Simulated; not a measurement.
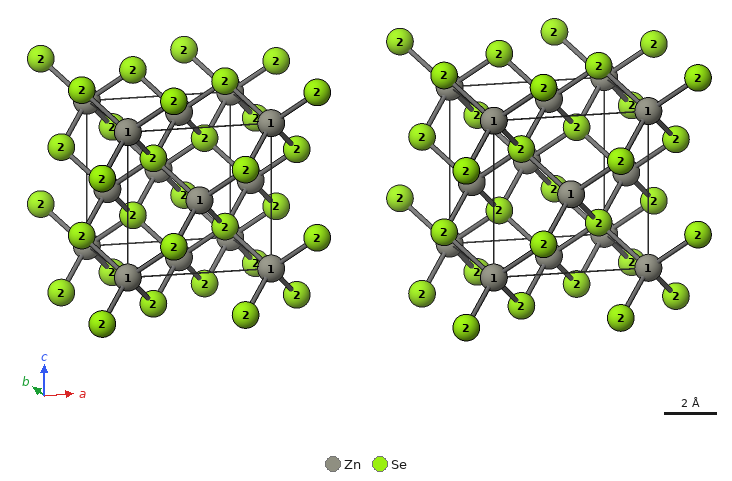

Two geometries of solid ZnSe (a generated structure, set up in F-43m), drawn at one scale. One is the start of a relaxation, the other its converged end. The picture is a ball-and-stick view of the conventional cell (4 times the calculation's cell), seen slightly off an axis. Lengths and directions refer to the drawn axes.

The calculation used DFT PBE, scalar-relativistic, plane waves, PAW. (plane-wave cutoff 420 eV; k-point mesh 10 × 10 × 10; occupations gaussian; smearing width 0.02 eV; no spin polarisation; cell and atoms relaxed; force threshold 0.01 eV/Å; at most 60 steps)

Which geometry has the lower energy?

Answer. The left one is the relaxed one. Case: Hg → Zn, Te → Se on all its sites, cell and atoms relaxed. The atoms keep their places relative to the cell (all moves are under 0.005 Å). The drawn cell changes as follows: a = b = c 6.183 → 5.734 Å (−7.3 %); the volume changes by −20.2 %. Among the contacts that change: Zn1–Se2 2.677 → 2.483 Å. The space group stays F-43m (No. 216). The energy falls by 176 meV per atom in 4 accepted moves (5 points after the start). All forces vanish by symmetry, so only the cell relaxes. The pressure goes from −7.65 to −0.03 GPa. At 1 point the geometry stayed and the basis and grid were re-selected for the new cell (energy shift of 1.2 meV per atom at most each time).

The PBE cell relaxation behind this (2 atoms in its input) took 53 s (wall time) on one thread (processor not recorded). Launch command: `dft run input.yaml --threads 1 --pin off --max-ram 1331MiB --backend cpu --events-out ev --progress --plain --runs-dir out`. The program was a development build.
